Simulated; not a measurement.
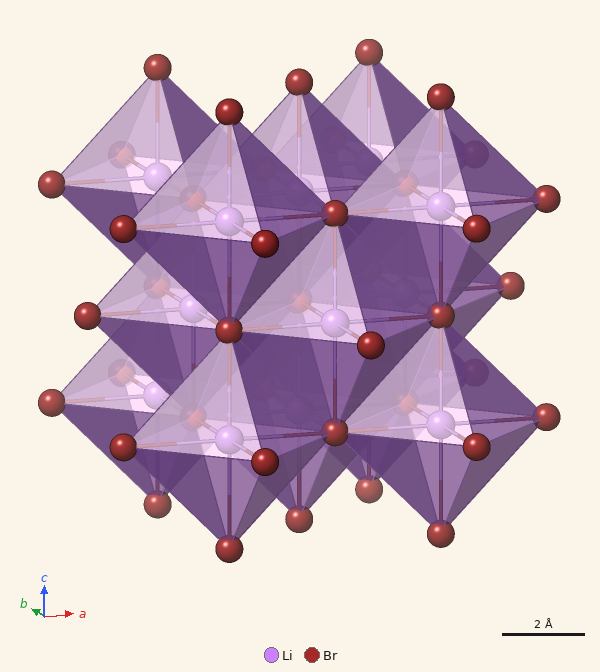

This is a symmetric starting cell of LiBr. The picture is a polyhedral view of the conventional cell (4 times the calculation's cell), seen slightly off an axis. Lengths and directions refer to the drawn axes.

Level of theory: DFT PBE, scalar-relativistic, plane waves, PAW. Settings: plane-wave cutoff 420 eV; k-point mesh 8 × 8 × 8; occupations gaussian; smearing width 0.02 eV; no spin polarisation.

Now this is done to it. All lengths are scaled by +1.1 % (volume +3.3 %), the atoms keeping their fractional coordinates. No relaxation follows. The starting cell wasn't computed here and needn't be at equilibrium, so the pressure needn't be due to the change alone.

The input:
```yaml
crystal:
  lattice:
    - [0.0, 2.77430527, 2.77430527]
    - [2.77430527, 0.0, 2.77430527]
    - [2.77430527, 2.77430527, 0.0]
  atoms:
    - { symbol: Li, position: [0.0, 0.0, 0.0] }
    - { symbol: Br, position: [0.5, 0.5, 0.5] }
basis:
  ecutwfc: 420
kpoints:
  mp_grid: { grid: [8, 8, 8] }
hamiltonian:
  xc: pbe
scf:
  occupations: { method: gaussian, width: 0.02 }
output:
  forces: true
  stress: true
  eigenvalues: true
```

Command:
```bash
dft run input.yaml --threads 1 --pin off --max-ram 1331MiB --backend cpu --events-out ev --progress --plain --runs-dir out
```

What does the calculation give for the changed structure?

Some distances before and after: Br–Li 2.744 → 2.774 Å. The space group stays Fm-3m (No. 225). The pressure is −0.5 GPa (not all of it need come from the change, since the unchanged cell can be under pressure at this level too). All forces vanish by symmetry.

Time and hardware: the PBE single point behind this (2 atoms in its input) took 2.8 s of wall time on one thread (processor not recorded). The program was a development build.
